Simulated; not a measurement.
Phonon calculation of SiO2

System: SiO2 (Ima2, 12 atoms in the cell).
Method: DFT, PBEsol, plane waves, PAW, no spin polarisation.

The structure derives from a Materials Project entry. The geometry comes from this level: PBEsol.

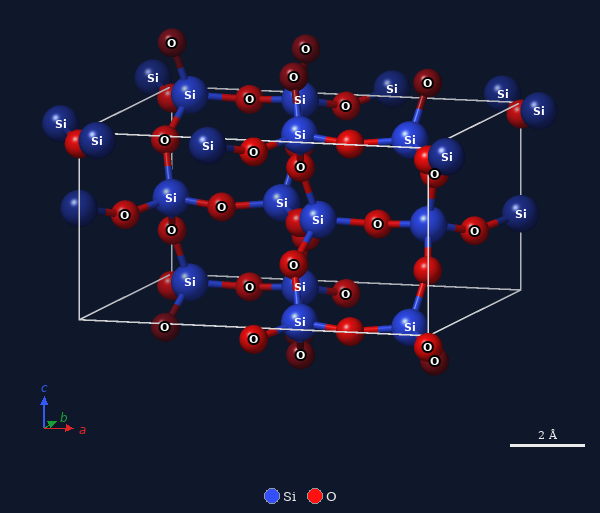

Figure 1. The structure (ball-and-stick view of the cell 2 times as large as that of the calculation, set on its symmetry axes, seen slightly off an axis; neighbours outside the cell are drawn fainter). An atom can appear more than once, as a periodic image.

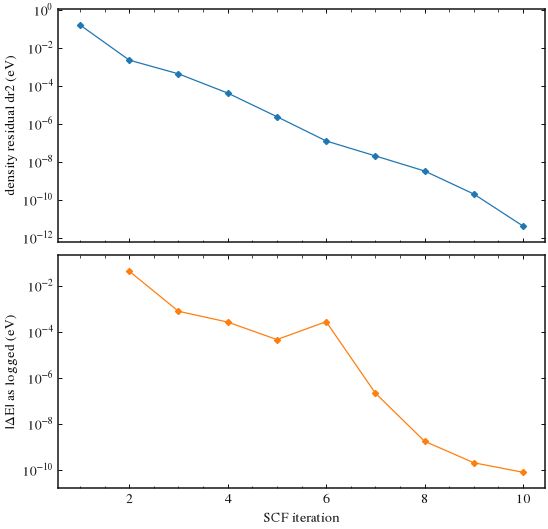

Figure 2. Convergence of the self-consistent field: density residual dr2 and size of the energy change against the SCF iteration. The residual falls at every step.

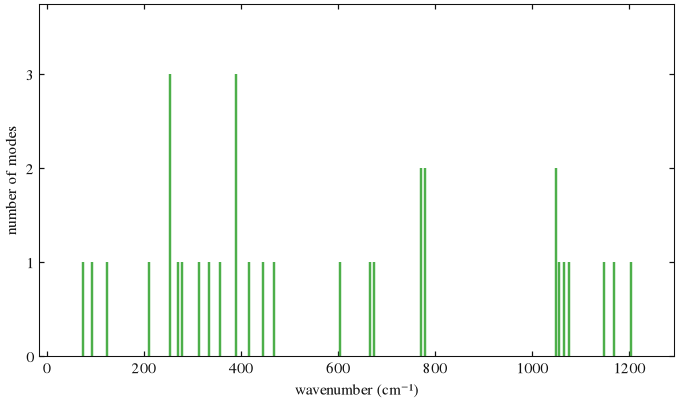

Figure 3. Optical phonons at the zone centre (no LO–TO term); neighbouring modes closer than 5 cm⁻¹ are counted in one stick. 33 modes from 75 to 1203 cm⁻¹, none imaginary.

The input and output of the run follow.

Input file
```yaml
crystal:
  lattice:
    - [-4.9346671099, 4.2896215433, 2.562853345]
    - [4.9346671099, -4.2896215433, 2.562853345]
    - [4.9346671099, 4.2896215433, -2.562853345]
  atoms:
    - { symbol: Si, position: [0.8500856454, 0.5924602773, 0.4418608091] }
    - { symbol: Si, position: [0.1505994681, 0.4082248362, 0.5581391909] }
    - { symbol: Si, position: [0.8500856454, 0.9082248362, 0.7576253681] }
    - { symbol: Si, position: [0.1505994681, 0.0924602773, 0.2423746319] }
    - { symbol: O, position: [0.9232102694, 0.7680996584, 0.271757688] }
    - { symbol: O, position: [0.0617295123, 0.0617295123, 0.0] }
    - { symbol: O, position: [0.4963419705, 0.2680996584, 0.344889389] }
    - { symbol: O, position: [0.4963419705, 0.6514525814, 0.728242312] }
    - { symbol: O, position: [0.1229876982, 0.2734521143, 0.3495355839] }
    - { symbol: O, position: [0.9239165304, 0.7734521143, 0.6504644161] }
    - { symbol: O, position: [0.0617295123, 0.5617295123, 0.5] }
    - { symbol: O, position: [0.9232102694, 0.1514525814, 0.655110611] }
kpoints:
  mp_grid: { grid: [4, 4, 4] }
hamiltonian:
  xc: pbesol
scf:
  occupations: { method: fixed }
phonons:
  method: dfpt
  dielectric: true
  qpoints: [[0, 0, 0]]
  rigid_motions: translations
```

The program's output
```
Engine: dft, x86_64-unknown-linux-gnu
Pseudopotentials: kind: paw
Pseudopotential: Si, paw, valence charge 4, recommended cutoff 420 eV (normal), Si.paw
Pseudopotential: O, paw, valence charge 6, recommended cutoff 420 eV (normal), O.paw
Functional definition: PBEsol
  exchange = pbesol_x
  correlation = pbesol_c
Crystal: 12 atoms, lattice volume = 217.000 Å³
Basis set: ecut = 420 eV, 4239 PW (Γ), exchange–correlation on 96×96×96 points (8 copies of the dense FFT grid, shifted against one another)
Bands: 44, of which v1, the nominal top of the filled ones, is band 32 counted from 1 (31 counted from 0)
Symmetry: 4 space group operations
k-points: 36 of 64 (irreducible under 1 space group operation, time reversal used)
Non-local potential: Si, projectors of the file, l = 0: 2, l = 1: 2, l = 2: 2
Non-local potential: O, projectors of the file, l = 0: 2, l = 1: 2, l = 2: 1
PAW form: soft (Blöchl's): semilocal exchange-correlation on the pseudo side does not see the compensation charge
PAW frozen core: Si, regenerated for the run's functional, and the local potential with it (the file was generated under x = pbe(κ = 0.804, μ = 0.2195149727645171), c = pbe(β = 0.06672455060314922))
PAW frozen core: O, regenerated for the run's functional, and the local potential with it (the file was generated under x = pbe(κ = 0.804, μ = 0.2195149727645171), c = pbe(β = 0.06672455060314922))
PAW one-centre angular grid: Si, 110 points (default); XC on 64 Gauss nodes
PAW one-centre angular grid: O, 110 points (default); XC on 64 Gauss nodes
Initial density: superposition of atomic densities (neutral atoms: chi_scale 0, normalization atom), corrected by the library's trained network
Initial wavefunctions: pseudopotential atomic-orbital guess
Functional: x = pbesol(κ = 0.804, μ = 0.12345679012345678), c = pbesol(β = 0.046)
SCF iter   1: F=—  HF=-6986.452200 eV  |F-HF|=—  |Δ(HF+E_count)|=         —  Δρ=9.86e-3  dr2=1.60e-1  ethr=1.77e-3  ⟨swp⟩=4.9  Hψ=6870  notcnv=0  defer=332
preconditioner: auto → Resta (q_TF=auto, 2.226 Å⁻¹)  ε∞=2.5  [insulator: Δε(μ)=5.607 eV  Ē_g=16.268 eV  n_scr=40 (ndim 8)  ℏωp=20.2 eV  f_vac=0.357  ε∞_Penn≈2.5  vacuum switching on, ρ_ref=1.9e-2 e/Å³]
SCF iter   2: F=—  HF=-6986.409499 eV  |F-HF|=—  |Δ(HF+E_count)|=   4.27e-2  Δρ=1.62e-3  dr2=2.25e-3  ethr=2.50e-4  ⟨swp⟩=2.2  Hψ=2824  notcnv=0  defer=354
SCF iter   3: F=—  HF=-6986.410275 eV  |F-HF|=—  |Δ(HF+E_count)|=   7.76e-4  Δρ=5.71e-4  dr2=4.27e-4  ethr=3.51e-6  ⟨swp⟩=3.1  Hψ=2419  notcnv=0  defer=360
SCF iter   4: F=—  HF=-6986.410539 eV  |F-HF|=—  |Δ(HF+E_count)|=   2.64e-4  Δρ=1.62e-4  dr2=4.15e-5  ethr=6.67e-7  ⟨swp⟩=2.1  Hψ=2065  notcnv=0  defer=360
SCF iter   5: F=—  HF=-6986.410493 eV  |F-HF|=—  |Δ(HF+E_count)|=   4.58e-5  Δρ=3.84e-5  dr2=2.37e-6  ethr=6.49e-8  ⟨swp⟩=2.0  Hψ=2336  notcnv=0  defer=350
SCF iter   6: F=—  HF=-6986.410766 eV  |F-HF|=—  |Δ(HF+E_count)|=   2.74e-4  Δρ=8.86e-6  dr2=1.25e-7  ethr=3.70e-9  ⟨swp⟩=2.0  Hψ=2364  notcnv=0  defer=283
SCF iter   7: F=—  HF=-6986.410767 eV  |F-HF|=—  |Δ(HF+E_count)|=   2.16e-7  Δρ=3.54e-6  dr2=2.04e-8  ethr=1.96e-10  ⟨swp⟩=2.0  Hψ=2558  notcnv=0  defer=295
SCF iter   8: F=—  HF=-6986.410767 eV  |F-HF|=—  |Δ(HF+E_count)|=   1.76e-9  Δρ=1.44e-6  dr2=3.28e-9  ethr=3.19e-11  ⟨swp⟩=2.0  Hψ=2335  notcnv=0  defer=295
SCF iter   9: F=—  HF=-6986.410767 eV  |F-HF|=—  |Δ(HF+E_count)|=  2.05e-10  Δρ=3.44e-7  dr2=2.01e-10  ethr=5.13e-12  ⟨swp⟩=2.0  Hψ=2114  notcnv=0  defer=294
SCF iter  10: F=-6986.410767 eV  HF=-6986.410767 eV  |F-HF|=3.64e-12  |Δ(HF+E_count)|=  7.91e-11  Δρ=5.07e-8  dr2=4.14e-12  ethr=1.00e-12  ⟨swp⟩=17.9  Hψ=11641  notcnv=0
SCF 1 converged in 10 iterations: F = -6986.410767 eV  dr2 = 4.14e-12
  greatest PAW one-centre occupation: 0.861 electrons in one spin orbital (limit 2), on the O atom at site 11 (counted from 0), in its partial waves of l = 0
the response reads at least the filled bands of the reference SCF and the lowest empty band at each k-point, and that SCF's band table does not vouch for those bands. The notice of the band table in this run's record says why
NSCF: frozen V_eff on 1 k-points
NSCF: frozen V_eff on 1 k-points
NSCF: frozen V_eff on 1 k-points
NSCF: frozen V_eff on 1 k-points
NSCF: frozen V_eff on 18 k-points
NSCF: frozen V_eff on 18 k-points
DFPT response loops at q = (0, 0, 0) (fractional): preconditioner auto → none (the input reference at scf.mixing.eps_inf says where Resta's filter doesn't serve); β = 0.50; Anderson in place of MSR1
DFPT response loops at Γ: preconditioner auto → none (the input reference at scf.mixing.eps_inf says where Resta's filter doesn't serve); β = 0.50; Broyden in place of MSR1
SCF converged after 10 iterations
Free energy (F): -6986.410767 eV
Harris-Foulkes:  -6986.410767 eV  (|F-HF|=3.64e-12)
Internal energy: -6986.410767 eV  (E = F + TS)
E sigma→0 (E₀):  -6986.410767 eV
Fermi energy:    -0.643233 eV
--- Per-component energies (eV) ---
  E_band       = -476.751528
  E_kinetic    = 1603.382944
  E_local      = -5952.627838  (includes V_loc(G=0)·N_el)
  E_nonlocal   = 483.915914
  E_hartree    = 2317.634810
  E_xc         = -805.493715
  E_vxc        = -940.335318  (∫ρ·V_xc dr)
  E_paw        = -3223.847845  (= ΣΔE_a)
  E_vpaw       = -306.377718  (= ΣTr[D̂ρ^β])
  E_aug_tail   = 0.020803  (compensation charges beyond the density's cutoff)
  E_ewald      = -1409.804386
  E_core_change = 0.408546  (= ΣΔE_core)
  E_smearing   = -0.000000  (= −TS)
  E_closure    = -0.000000  (closes the sum)
  Σ components = -6986.410767   (vs F -6986.410767, Δ=0.00e0)
--- Band table (eV; the first three rows and the last of 36) ---
  k-point 0: bands = ["-19.8616", "-18.9383", "-18.4568", "-18.3864", "-17.8356", "-17.7909", "-17.7793", "-17.7784", "-9.1201", "-8.7560", "-8.2575", "-6.1910", "-6.1015", "-5.9368", "-5.9251", "-5.4738", "-4.0121", "-3.5446", "-3.1212", "-2.9671", "-2.5872", "-2.4850", "-2.4684", "-2.3973", "-1.9261", "-1.9055", "-1.7161", "-1.6775", "-1.5953", "-1.0870", "-0.9913", "-0.8913", "5.0809", "8.3384", "8.3976", "8.4014", "8.6948", "8.9063", "9.0460", "9.1499", "9.4312", "9.4532", "10.0101", "10.3316"]
  k-point 1: bands = ["-19.7969", "-19.1056", "-18.5403", "-18.2010", "-17.8203", "-17.7946", "-17.7812", "-17.7737", "-9.3838", "-8.8164", "-7.8112", "-6.2854", "-6.0325", "-5.9513", "-5.8913", "-5.5603", "-3.9761", "-3.5434", "-3.1367", "-2.9331", "-2.6790", "-2.5596", "-2.4816", "-2.4042", "-2.1364", "-1.9309", "-1.7939", "-1.7445", "-1.2496", "-1.0378", "-1.0295", "-0.7888", "5.4211", "7.5324", "8.3402", "8.5841", "8.6665", "8.7957", "9.0996", "9.3497", "9.4550", "9.7528", "10.0014", "10.4424"]
  k-point 2: bands = ["-19.7002", "-19.2838", "-18.5564", "-18.1106", "-17.8065", "-17.7915", "-17.7806", "-17.7700", "-9.5790", "-8.8143", "-7.4623", "-6.4084", "-5.9504", "-5.9501", "-5.8292", "-5.7067", "-3.9279", "-3.5481", "-3.0653", "-3.0142", "-2.8393", "-2.5945", "-2.4451", "-2.4213", "-2.2020", "-2.0355", "-1.7911", "-1.7770", "-1.1094", "-1.0458", "-0.9295", "-0.7320", "6.0523", "6.6816", "8.2833", "8.4187", "8.6797", "9.0769", "9.1388", "9.4918", "9.5146", "9.7142", "9.9720", "10.5233"]
  k-point 35: bands = ["-19.4667", "-19.4167", "-18.9401", "-17.8175", "-17.7967", "-17.7908", "-17.7727", "-17.7615", "-10.1366", "-8.0339", "-7.0590", "-6.9721", "-6.3292", "-5.8993", "-5.7005", "-5.4912", "-3.8636", "-3.6411", "-3.1719", "-3.1652", "-2.7844", "-2.6427", "-2.5688", "-2.3324", "-2.1857", "-2.1505", "-1.9081", "-1.7161", "-1.0951", "-1.0342", "-0.6643", "-0.6567", "6.9638", "6.9667", "7.5679", "7.6293", "8.4231", "8.5926", "9.2296", "9.7674", "9.7763", "10.0111", "10.1510", "10.4240"]
--- Phonons (Γ-DFPT): 12 representative perturbations + reference (Σ response iterations 60) ---
  k mesh reduced under 1 symmetry operation, with k and −k counted as one. Each operation leaves every solved perturbation unchanged. A smaller set is not considered because the run solves the response to a homogeneous field
  ASR residual: 4.608e-5 → 0.000e0 eV/Å²; symmetrization residual: 1.799e-7 eV/Å²
  ASR residual per site (eV/Å²): 4.61e-5 4.61e-5 4.61e-5 4.61e-5 2.60e-5 2.96e-5 2.60e-5 2.60e-5 3.28e-5 3.28e-5 2.96e-5 2.60e-5
  Γ frequencies (cm⁻¹): 0.00 0.00 0.00 75.29 93.07 123.69 210.09 254.33 254.87 255.98 270.73 278.78 313.00 335.64 356.70 386.47 389.42 393.82 416.76 445.10 468.80 603.51 666.03 674.23 769.97 772.19 778.41 781.85 1047.37 1050.24 1055.64 1065.34 1076.90 1148.10 1169.03 1203.11
  ε∞ (high-frequency dielectric tensor):
        1.989578    -0.000000    -0.000000
       -0.000000     1.989210     0.000000
       -0.000000     0.000000     2.038018
  ε⁰ (static dielectric tensor: ions relaxed, cell fixed):
        3.375851    -0.000000     0.000000
       -0.000000     3.236752    -0.000000
        0.000000    -0.000000     3.519534
  ε⁰ − ε∞ (ionic part):
        1.386273    -0.000000     0.000000
       -0.000000     1.247542    -0.000000
        0.000000    -0.000000     1.481516
  softest optical mode at Γ: 75.29 cm⁻¹; the repairs (sum rule, projections) moved no ω² at Γ by more than (0.98 cm⁻¹)²
  Born effective charges Z* (e; rows j = field, columns β = displacement):
    site 0:
         3.23162   -0.52000   -0.07767
        -0.50039    3.19133    0.26089
         0.01275   -0.26712    3.34306
    site 1:
         3.23162   -0.52000    0.07767
        -0.50039    3.19133   -0.26089
        -0.01275    0.26712    3.34306
    site 2:
         3.23162    0.52000    0.07767
         0.50039    3.19133    0.26089
        -0.01275   -0.26712    3.34306
    site 3:
         3.23162    0.52000   -0.07767
         0.50039    3.19133   -0.26089
         0.01275    0.26712    3.34306
    site 4:
        -1.02197   -0.06534    0.00137
        -0.05821   -1.49129    0.80518
        -0.01137    0.85525   -2.31954
    site 5:
        -1.68618   -1.25881    0.00000
        -1.16162   -2.40543    0.00000
         0.00000   -0.00000   -0.99514
    site 6:
        -1.02197    0.06534    0.00137
         0.05821   -1.49129   -0.80518
        -0.01137   -0.85525   -2.31954
    site 7:
        -1.02197   -0.06534   -0.00137
        -0.05821   -1.49129   -0.80518
         0.01137   -0.85525   -2.31954
    site 8:
        -2.73311    0.00000   -0.00000
         0.00000   -0.99465    0.03237
         0.00000   -0.04730   -1.05191
    site 9:
        -2.73311    0.00000    0.00000
         0.00000   -0.99465   -0.03237
        -0.00000    0.04730   -1.05191
    site 10:
        -1.68618    1.25881    0.00000
         1.16162   -2.40543    0.00000
         0.00000    0.00000   -0.99514
    site 11:
        -1.02197    0.06534   -0.00137
         0.05821   -1.49129    0.80518
         0.01137    0.85525   -2.31954
  Z* charge neutrality: 3.056e-5 e pre-enforcement
  k-mesh period / interband length: 20.5 Å / 0.99 Å = 20.72 at k = (0.0000, 0.0000, 0.0000), direct gap 5.972 eV — 14 or more, which is no proof of convergence
  optical modes at Γ without the LO–TO term, one row a degenerate level:
      ω (cm⁻¹)  modes    IR ((D/Å)²/amu)
         75.29      1             0.0122
         93.07      1             0.0035
        123.69      1             0.0087
        210.09      1             0.0374
        254.33      1             0.0754
        254.87      1             0.0000
        255.98      1             0.0147
        270.73      1             0.0000
        278.78      1             0.2450
        313.00      1             0.0000
        335.64      1             0.4794
        356.70      1             0.4207
        386.47      1            10.6753
        389.42      1             0.0000
        393.82      1             4.6090
        416.76      1            13.0064
        445.10      1             6.0739
        468.80      1             2.9859
        603.51      1             4.7473
        666.03      1             0.0000
        674.23      1             2.3134
        769.97      1             2.2122
        772.19      1             1.7575
        778.41      1             0.0000
        781.85      1             0.2003
       1047.37      1             0.0647
       1050.24      1            60.0239
       1055.64      1             0.0000
       1065.34      1            59.5191
       1076.90      1            54.8905
       1148.10      1             0.0000
       1169.03      1             3.8675
       1203.11      1             0.1405
  optical modes at Γ + LO–TO along q̂ = [1.0000, 0.0000, 0.0000]:
      ω (cm⁻¹)  modes    IR ((D/Å)²/amu)
         75.29      1             0.0122
         93.12      1             0.0012
        123.69      1             0.0087
        210.09      1             0.0374
        254.33      1             0.0754
        254.87      1             0.0000
        256.05      1             0.0036
        270.73      1             0.0000
        278.78      1             0.2450
        313.00      1             0.0000
        335.64      1             0.4794
        357.46      1             0.0282
        389.42      1             0.0000
        393.82      1             4.6090
        416.76      1            13.0064
        432.23      1             5.1591
        445.10      1             6.0739
        468.80      1             2.9859
        620.03      1             3.4365
        666.03      1             0.0000
        674.23      1             2.3134
        769.97      1             2.2122
        772.19      1             1.7575
        778.41      1             0.0000
        781.85      1             0.2003
       1047.39      1             0.0009
       1050.24      1            60.0239
       1055.64      1             0.0000
       1076.90      1            54.8905
       1148.10      1             0.0000
       1169.03      1             3.8675
       1197.34      1            29.0386
       1209.92      1            37.9177
  optical modes at Γ + LO–TO along q̂ = [0.0000, 1.0000, 0.0000]:
      ω (cm⁻¹)  modes    IR ((D/Å)²/amu)
         75.53      1             0.0046
         93.07      1             0.0035
        123.69      1             0.0087
        210.09      1             0.0374
        254.73      1             0.0223
        254.87      1             0.0000
        255.98      1             0.0147
        270.73      1             0.0000
        278.78      1             0.2450
        313.00      1             0.0000
        337.22      1             0.0957
        356.70      1             0.4207
        386.47      1            10.6753
        389.42      1             0.0000
        406.63      1             0.8230
        416.76      1            13.0064
        468.80      1             2.9859
        476.22      1             4.8475
        603.51      1             4.7473
        666.03      1             0.0000
        680.72      1             1.3508
        772.19      1             1.7575
        775.40      1             1.2914
        778.41      1             0.0000
        781.85      1             0.2003
       1047.37      1             0.0647
       1050.24      1            60.0239
       1055.64      1             0.0000
       1065.34      1            59.5191
       1148.10      1             0.0000
       1155.71      1             7.0371
       1203.11      1             0.1405
       1225.37      1            59.0611
  optical modes at Γ + LO–TO along q̂ = [0.0000, 0.0000, 1.0000]:
      ω (cm⁻¹)  modes    IR ((D/Å)²/amu)
         75.29      1             0.0122
         93.07      1             0.0035
        123.79      1             0.0028
        210.32      1             0.0105
        254.33      1             0.0754
        254.87      1             0.0000
        255.98      1             0.0147
        270.73      1             0.0000
        279.81      1             0.0579
        313.00      1             0.0000
        335.64      1             0.4794
        356.70      1             0.4207
        386.47      1            10.6753
        389.42      1             0.0000
        393.82      1             4.6090
        445.10      1             6.0739
        450.08      1             1.6676
        497.88      1             6.8825
        603.51      1             4.7473
        666.03      1             0.0000
        674.23      1             2.3134
        769.97      1             2.2122
        775.85      1             0.7511
        778.41      1             0.0000
        782.55      1             0.2470
       1047.37      1             0.0647
       1055.64      1             0.0000
       1065.34      1            59.5191
       1076.90      1            54.8905
       1148.10      1             0.0000
       1169.03      1             3.8675
       1189.96      1            68.6457
       1203.11      1             0.1405
--- Phonons (arbitrary-q DFPT): 1 explicit q-point ---
  q = [0, 0, 0] (of the zone-centre solve; hermiticity 6.23e-9, symmetrization 2.92e-14): -0.00 -0.00 -0.00 75.29 93.07 123.69 210.09 254.33 254.87 255.98 270.73 278.78 313.00 335.64 356.70 386.47 389.42 393.82 416.76 445.10 468.80 603.51 666.03 674.23 769.97 772.19 778.41 781.85 1047.37 1050.24 1055.64 1065.34 1076.90 1148.10 1169.03 1203.11
  sum rule: each row above includes the acoustic sum rule's correction from the zone centre's row sums; it moved no ω² by more than (0.90 cm⁻¹)²
```

Summary

| quantity | value |
| --- | --- |
| outcome | converged |
| space group (tolerance 0.01 Å) | Ima2 (46) |
| electrons treated | 64 |
| free energy | −6986.4108 eV |
| Fermi energy | −0.643 eV |
| gap on the k-point mesh | 5.72 eV |
| ε∞ (xx, yy, zz) | 1.99, 1.99, 2.04 |
| Born charges (mean of the diagonal) | all 4 Si atoms (3.26 e); O6, O11 (−1.70 e); O5, O7, O8, O12 (−1.61 e); O9, O10 (−1.59 e) |
| hardware | 1 × NVIDIA H100 80GB HBM3, 2 threads of AMD EPYC (Zen 3), 144 GiB of memory available, shared host |
| wall time | 36 s (CPU time 60 s) |
| peak memory | 2.6 GiB |
